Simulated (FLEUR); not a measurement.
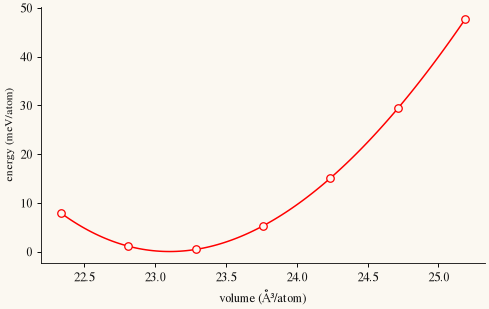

The picture above shows the energy against volume.

Method: all-electron LAPW DFT, no spin polarisation; energies at scaled volumes of the given cell, shape and fractions fixed, counted from the fit's minimum, third-order Birch-Murnaghan fit (FLEUR MaX-R8.1 (later development tree)). Level: PBEsol.

For which of these solids was it computed?
A. TiS₂, P-3m1 (No. 164)
B. ZrS₂, P-3m1 (No. 164)
C. TiAu, Pmma (No. 51)

Answer. B, ZrS₂: energy from 0.43 meV/atom to 47.69 meV/atom, V0 23.1 Å³/atom, B0 94 GPa. The others give: TiS₂, energy from 0.09 meV/atom to 50.96 meV/atom, V0 18.45 Å³/atom, B0 104 GPa; TiAu, energy from 0.03 meV/atom to 72.84 meV/atom, V0 16.22 Å³/atom, B0 166 GPa.

For TiAu, limits of the calculation: spin-orbit coupling left out, heavy elements; the atomic fractions, and in a volume scan the shape, are frozen while scaling, which makes layered, chain and framework solids too stiff.

For TiS₂, limits of the calculation: the atomic fractions, and in a volume scan the shape, are frozen while scaling, which makes layered, chain and framework solids too stiff.

For ZrS₂, limits of the calculation: the atomic fractions, and in a volume scan the shape, are frozen while scaling, which makes layered, chain and framework solids too stiff.
